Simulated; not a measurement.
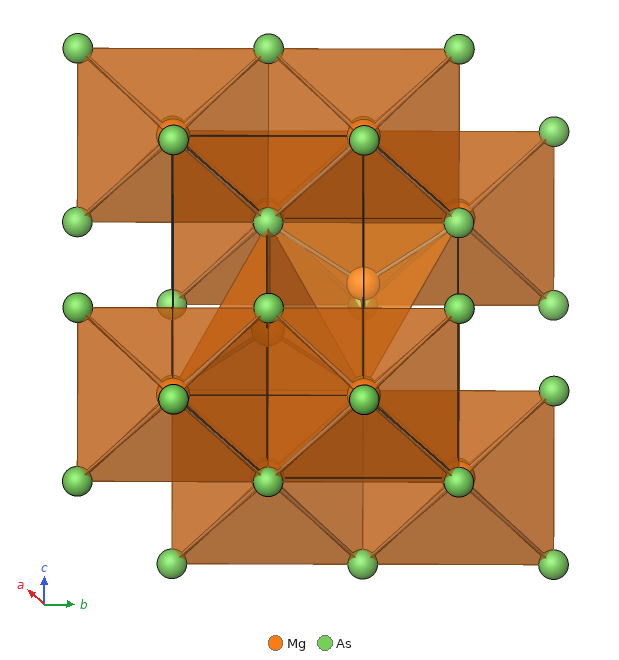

Structure drawing (polyhedral), viewed from a general direction. Lines trace the edges of the conventional unit cell. Some atoms of the next cells are drawn as well.

Mg3As2, space group P-3m1 (No. 164), a = 4.26 Å, b = 4.26 Å, c = 6.68 Å, α = 90.00°, β = 90.00°, γ = 120.00°.

The calculation: unnamed code, DFT, PBEsol, plane waves, PAW, with a kinetic-energy cutoff of 420 eV, a 6×6×4 grid in reciprocal space, no spin polarisation.

Predict the gap.

A semiconductor at this level, with a gap of 0.90 eV, indirect, though the smallest direct gap is only 1 meV larger.

What is the electronic dielectric constant?

ε∞ averages 11.0.

The initial geometry was a structure as deposited in the Crystallography Open Database. Earlier steps of the study may have refined or changed the cell and positions. A calculation with the program used it as input.

Cost: the PBEsol phonon run behind this took 15 min of wall time on one thread of AMD EPYC 7R13 (Zen 3). Launch command: `dft run input.yaml --threads 1 --pin off --max-ram 29491MiB --backend cpu --events-out ev --progress --plain --runs-dir out`. The host was shared, and the program was a development build.
